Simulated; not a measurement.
# NaCd$_{15}$Te$_{16}$ (cell charge −1, with a compensating background) (cell with a defect): what the fields show

Input file:

```
crystal:
  lattice:
    - [6.4091879538, 6.4091879538, 6.4091879538]
    - [-6.4091879538, 6.4091879538, -6.4091879538]
    - [-6.4091879538, -6.4091879538, 6.4091879538]
  atoms:
    - { symbol: Na, position: [0.4983071109, 0.744484662, 0.7493115608] }
    - { symbol: Cd, position: [0.4999991808, 0.4964812031, -0.0003315942] }
    - { symbol: Cd, position: [0.7498871031, 0.4965800295, 0.7496080161] }
    - { symbol: Cd, position: [0.4993719862, 0.2491416287, 0.2494953597] }
    - { symbol: Cd, position: [0.7529134397, 0.2517977745, 0.0025779291] }
    - { symbol: Cd, position: [-0.0001422762, 0.2494101367, 0.7494714764] }
    - { symbol: Cd, position: [0.5000384371, -0.0008015644, 0.4967161375] }
    - { symbol: Cd, position: [0.7529834627, 0.0026702309, 0.2519365891] }
    - { symbol: Cd, position: [0.0022506, 0.0026130744, 0.00270439] }
    - { symbol: Cd, position: [0.2468875998, -0.000449055, 0.7496367224] }
    - { symbol: Cd, position: [0.7494097696, 0.7494934625, 0.4966354906] }
    - { symbol: Cd, position: [-0.0004264198, 0.7491350332, 0.2495829857] }
    - { symbol: Cd, position: [0.2467911296, 0.7495273897, -0.0004281905] }
    - { symbol: Cd, position: [-0.0031713901, 0.4996400804, 0.4997026899] }
    - { symbol: Cd, position: [0.2503819852, 0.5001250328, 0.2470082744] }
    - { symbol: Cd, position: [0.2499424009, 0.2463944428, 0.4997067032] }
    - { symbol: Te, position: [0.7597378945, 0.0046631504, 0.0062590446] }
    - { symbol: Te, position: [0.7498703898, 0.7496874845, 0.2473219352] }
    - { symbol: Te, position: [-0.0026532921, 0.7496192835, -0.0001738085] }
    - { symbol: Te, position: [0.7470368006, 0.4992508517, 0.4993105685] }
    - { symbol: Te, position: [0.0021628623, 0.5016721821, 0.2518889283] }
    - { symbol: Te, position: [0.2497821378, 0.4993725527, -0.0029299428] }
    - { symbol: Te, position: [0.7500015812, 0.2470692323, 0.7496988813] }
    - { symbol: Te, position: [0.0022015662, 0.251856454, 0.5019500247] }
    - { symbol: Te, position: [0.2520538117, 0.2519681038, 0.2519907947] }
    - { symbol: Te, position: [0.4999772504, 0.2469663805, -0.0001867354] }
    - { symbol: Te, position: [-0.0026872118, -0.0005191568, 0.7496605961] }
    - { symbol: Te, position: [0.2497268285, -0.0033174073, 0.4993804947] }
    - { symbol: Te, position: [0.4999399695, -0.0005423792, 0.2472527826] }
    - { symbol: Te, position: [0.2365768311, 0.7529831452, 0.7498577915] }
    - { symbol: Te, position: [0.4992450104, 0.7479279666, 0.4884570108] }
    - { symbol: Te, position: [0.4985452969, 0.4870670315, 0.748491915] }
  host:
    lattice:
      - [0.0, 3.2045939769, 3.2045939769]
      - [3.2045939769, 0.0, 3.2045939769]
      - [3.2045939769, 3.2045939769, 0.0]
    atoms:
      - { symbol: Cd, position: [0.0, 0.0, 0.0] }
      - { symbol: Te, position: [0.75, 0.75, 0.75] }
total_charge: -1
basis:
  ecutwfc: 420
  xc_grid: 2
kpoints:
  mp_grid: { grid: [2, 2, 2], shift: [0.5, 0.5, 0.5] }
hamiltonian:
  xc: lda
scf:
  occupations: { method: gaussian, width: 0.01 }
output:
  forces: true
  stress: false
  eigenvalues: true
  charged_corrections:
    defect_position: [0.5, 0.75, 0.75]
    epsilon: [[11.8891, 0.0, 0.0], [0.0, 11.8891, 0.0], [0.0, 0.0, 11.8891]]
  write_density: true
  write_potential: true
  elf: true
  volumetric_format: npy
relax:
  adjacent_minimum: "off"
  f_tol: 0.025
  max_steps: 45
```

Command:

```sh
dft run input.yaml --threads 4 --pin off --max-ram 8192MiB --backend cpu --events-out ev --progress --plain --runs-dir out
```

The fields are those of the relaxed geometry.

Computed with DFT LDA, scalar-relativistic, plane waves, PAW.

Core electrons are frozen (PAW), and the valence fields are smoothed inside the atomic spheres.

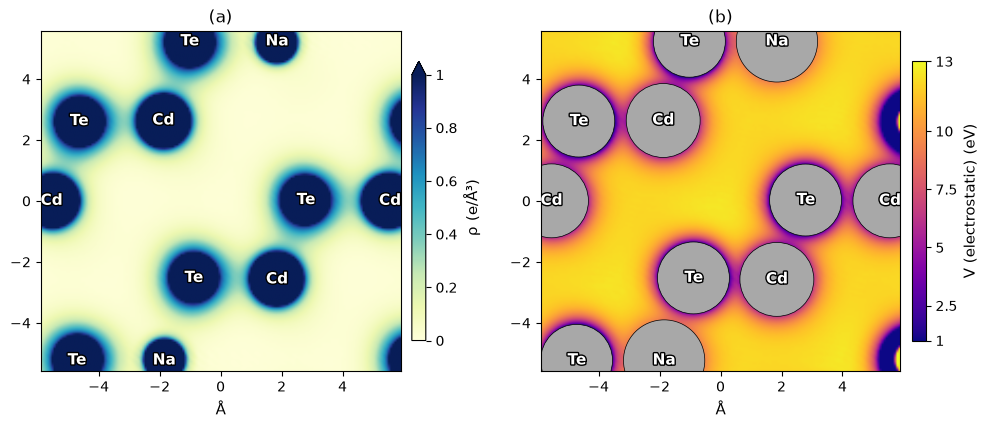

Figure 1. (a) valence charge density (pseudo); (b) electrostatic potential energy of an electron on the (101̄) plane of the calculation cell. Grey discs cover the atomic cores in the potential map.

Q: What do the fields say about this system?

A:
- Atoms in the plane: Na, Cd and Te.
- Cd–Te (2.74 Å): ρ is about 0.38 e/Å³ halfway.
- Na–Te (2.87 Å): ρ is about 0.23 e/Å³ halfway.
- Cd–Te (2.77 Å): the density is about 0.37 e/Å³ at the midpoint.
- Between the atoms the lowest density in this plane is 0.005 e/Å³.
- Outside the cores the potential energy rises away from the atoms and is highest about 2.5 Å from the nearest atoms; its zero is arbitrary.

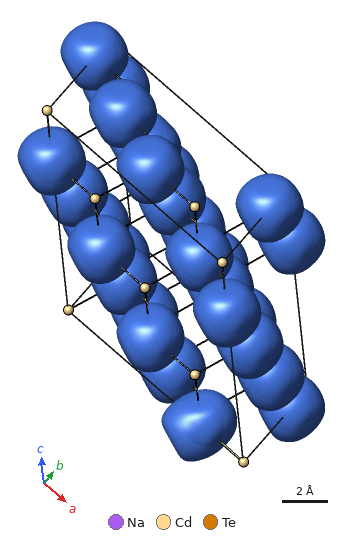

Figure 2. Isosurface of the ELF at 0.55 (blue), seen slightly off an axis. Only the valence region is drawn (cores and ρ < 0.01 e/Å³ removed). Sticks mark near contacts.

Q: What do the ELF domains correspond to?

A: At this value the surface marks out 16 regions wrapped around Te (the valence shell of each), counted in one cell of 32 atoms. Any copies at cell faces, edges or corners count once. Profiles from the grid: Cd–Te (2.74 Å): the ELF is about 0.50 at the midpoint. Na–Te (2.87 Å): the ELF peaks at about 0.80 in the valence shell of Te, 1.3 Å from its nucleus, and is about 0.75 at the midpoint.

Q: Does the calculation give a band gap?

A: It is gapped, with a Kohn–Sham gap of 2.2 eV at the computed k-points, an upper bound to the gap of this method.

The LDA relaxation behind this (32 atoms in its input) needed 4.1 min of wall time on 4 threads of Intel Xeon at 2.7 GHz, with a peak memory of 5.8 GiB. The machine was shared, and the program was a development build.
